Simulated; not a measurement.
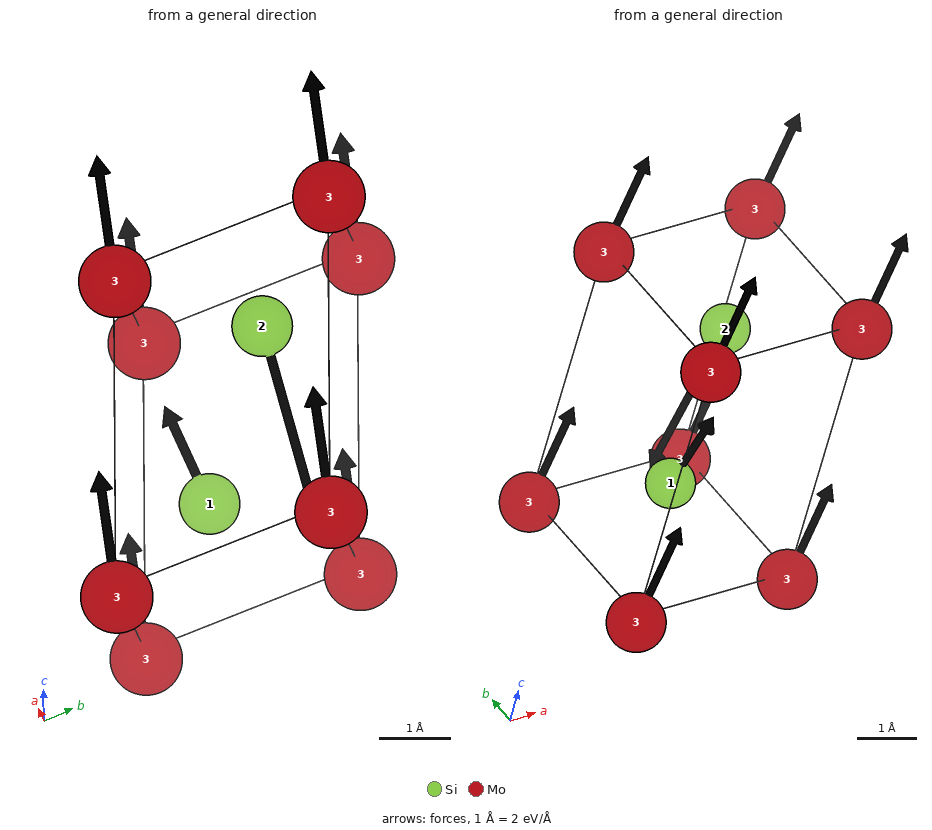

The crystal in a spheres-only representation, seen from two general directions. The box is the cell (the run's own, in a reduced setting); atoms on or close to its faces, edges and corners are drawn wherever they repeat. The arrows are the computed forces on the atoms.

System: Si₂Mo. Method used: unnamed code, DFT r2SCAN, scalar-relativistic, plane waves, PAW. It ran with plane-wave cutoff 500 eV, k-points about 0.20 Å⁻¹ apart, Gaussian smearing of 0.05 eV, no spin polarisation.

Judging by the arrows, is the geometry relaxed?

No. The atoms still feel forces of up to about 4.8 eV/Å, far above a usual threshold of 0.01 to 0.03 eV/Å.

Identify the atom with the maximum force.

Si2, about 4.8 eV/Å.

How large is the mean force on each element?

Mean magnitudes: about Si 3.5 eV/Å, Mo 2.7 eV/Å.

The cell started as a structure as deposited in the Crystallography Open Database. The cell was then strained or its atoms displaced on purpose. It went into a calculation with the program.

Cost: the r2SCAN single point behind this (3 atoms in its input) took 47 s (wall time) on 4 threads of Arm Neoverse V2, with a peak memory of 1.6 GiB. The command was `dft run input.yaml --threads 4 --pin off --max-ram 7168MiB --backend cpu --events-out ev --progress --plain --runs-dir out`. The host was shared, and the program was a development build.
